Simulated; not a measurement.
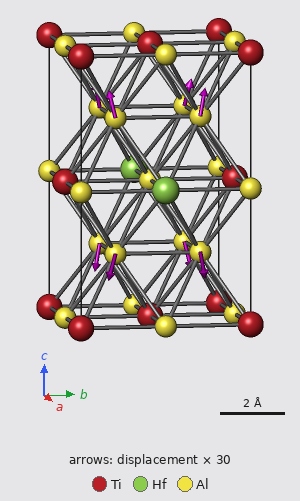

This is a relaxation of solid HfTi₃Al₁₂ (set up in P4/mmm). The starting structure is drawn; purple arrows show the displacements, magnified 30 times.

The picture is a ball-and-stick view of the cell of the calculation, seen slightly off an axis.

Case: 1 of 4 Ti sites taken by Hf, cell and atoms relaxed.

Computed with DFT PBE, scalar-relativistic, plane waves, PAW. Set-up: plane-wave cutoff 420 eV; k-point mesh 8 × 8 × 4; occupations gaussian; smearing width 0.1 eV; no spin polarisation; cell and atoms relaxed; force threshold 0.015 eV/Å; at most 60 steps.

Q: Which element moves most?

A: Aluminium: up to 0.031 Å, against 0.000 Å for titanium.

Q: What did the optimiser do to the structure, and how much energy did it gain?

A: The largest moves relative to the cell, 0.031 Å, are those of Al atoms. Ti and Hf stay in place. Cell: a = b 5.473 → 5.480 Å (+0.1 %), c 8.695 → 8.694 Å (0.0 %). Volume +0.2 %. Near-neighbour distances that change, for instance: Al–Hf 2.910 → 2.940 Å, Al–Al 2.910 → 2.884 Å, Al–Al 2.910 → 2.934 Å, Al–Ti 2.910 → 2.890 Å. The space group stays P4/mmm (No. 123). Over 2 accepted moves (3 points after the start) the energy falls by 27.1 meV per cell of the calculation. The largest force component goes from 0.19 to 0.0049 eV/Å. The pressure goes from 0.27 to −0.02 GPa. At 1 point the geometry stayed and the basis and grid were re-selected for the new cell (energy shift of 0.2 meV per cell of the calculation at most each time).

Timing: the PBE cell relaxation behind this (16 atoms in its input) needed 3.5 min (wall time) on 2 threads of Intel Xeon at 2.5 GHz (Skylake/Cascade Lake), with a peak memory of 1 GiB. Command: `dft run input.yaml --threads 2 --pin off --max-ram 5120MiB --backend cpu --events-out ev --progress --plain --runs-dir out`. The host was shared with other jobs. The program was a development build.
